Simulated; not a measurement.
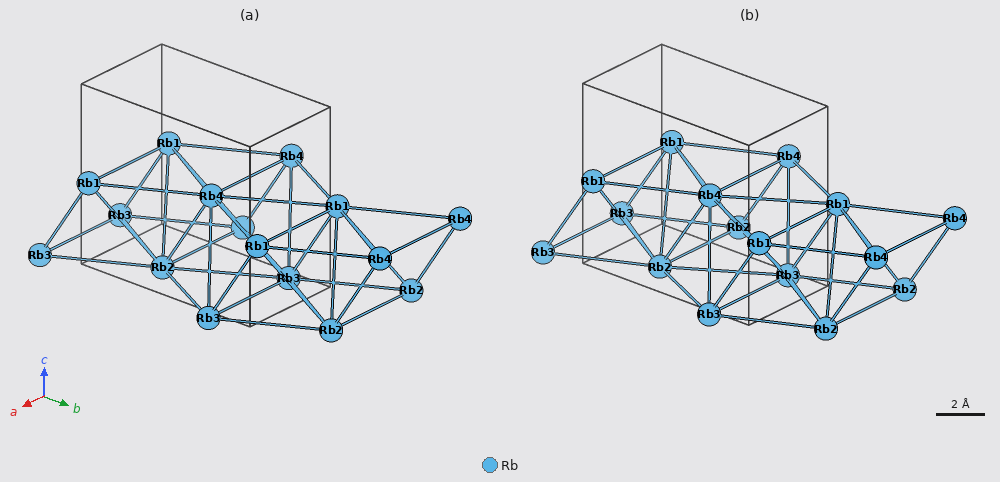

Left: a symmetric starting cell of Rb (made from another compound by putting Rb in place of Cs). Right: the same structure after one change, at the same scale. Style: ball-and-stick. Shown: the cell of the calculation, repeated 2 × 2 × 1 with one cell outlined, from a free direction.

Computed with DFT PBE, scalar-relativistic, plane waves, PAW. (plane-wave cutoff 420 eV; k-point mesh 8 × 6 × 6; occupations gaussian; smearing width 0.1 eV; no spin polarisation)

Question: Which change leads from the left to the right?

Answer: The cell is strained by −0.1 % along c, −1.5 % along b, −1.8 % along a (volume −3.4 %) and atoms are displaced by 0.14 Å relative to the cell: Rb1 0.14 Å roughly along [−3 1 0]. No relaxation follows. The starting cell wasn't computed here and needn't be at equilibrium, so the pressure needn't be due to the change alone.

Question: What does the change do?

Answer: Some distances before and after: Rb–Rb 5.343 → 5.147 Å, Rb–Rb 5.294 → 5.103 Å, Rb–Rb 5.194 → 5.100 Å, Rb–Rb 5.402 → 5.453 Å. The space group stays Pbcm (No. 57). The pressure is −0.2 GPa (not all of it need come from the change, since the unchanged cell can be under pressure at this level too). The largest forces, 0.039 eV/Å, act on Rb1, Rb2, Rb3 and Rb4.

Cost: the PBE single point behind this (4 atoms in its input) took 34 s on one thread (processor not recorded). The command was `dft run input.yaml --threads 1 --pin off --max-ram 1331MiB --backend cpu --events-out ev --progress --plain --runs-dir out`. The program was a development build.
